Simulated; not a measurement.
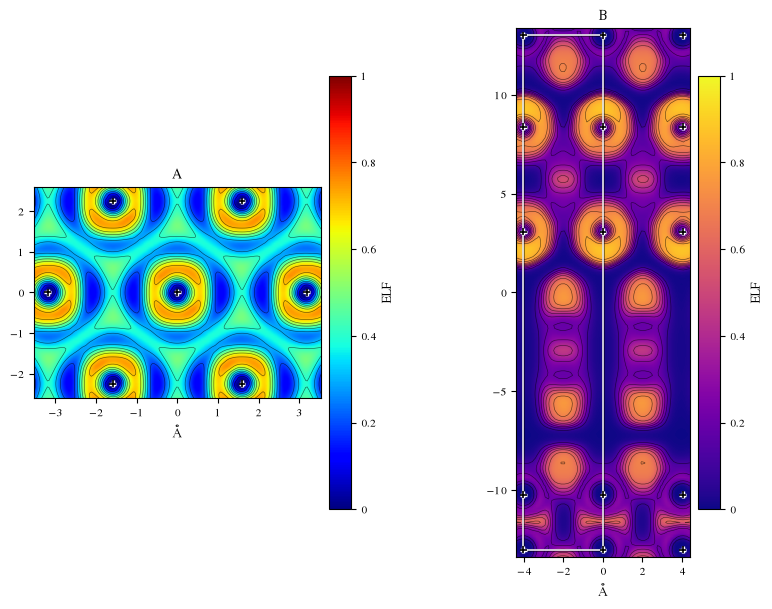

The electron localisation function of 2 systems, each on a plane through atoms (crosses mark nuclei in the plane).

Method: DFT r2SCAN, scalar-relativistic, plane waves, PAW.

System 1: W, the (011̄) plane of the conventional cell. Space group Im-3m; computed pressure about −4 GPa in this cell.

```
W
1.0
     3.18356    0.00000    0.00000
     0.00000    3.18356    0.00000
     0.00000    0.00000    3.18356
W
2
Direct
  0.00000 0.00000 0.00000
  0.50000 0.50000 0.50000
```

System 2: InSe, the (010) plane of the conventional cell. Space group R3m.

```
In Se
1.0
     4.04354    0.00000    0.00000
    -2.02177    3.50181    0.00000
     0.00000    0.00000   26.05837
In Se
6 6
Cartesian
  0.0000 0.0000 0.0625
  2.0218 1.1673 8.7488
  0.0000 2.3346 17.4349
  0.0000 0.0000 2.8607
  2.0218 1.1673 11.5467
  0.0000 2.3346 20.2328
  0.0000 2.3346 7.4902
  0.0000 0.0000 16.1763
  2.0218 1.1673 24.8623
  2.0218 1.1673 4.1193
  0.0000 2.3346 12.8053
  0.0000 0.0000 21.4916
```

Which map belongs to which system?

Panel A is system 1, W: the plane holds W. W–W (2.76 Å): the ELF is about 0.40 at the midpoint. Panel B is system 2, InSe: the plane holds In and Se. In–In (2.80 Å): the ELF reaches about 0.60 near the midpoint.

Time and hardware: one of the runs behind this, the r2SCAN single point, took 15 s of wall time on one thread of Intel Xeon 6975P-C (Granite Rapids), with a peak memory of 0.44 GiB. The command was `dft run input.yaml --threads 1 --pin off --max-ram 2560MiB --backend cpu --events-out ev --progress --plain --runs-dir out`. The host was shared with other jobs. The program was a development build.
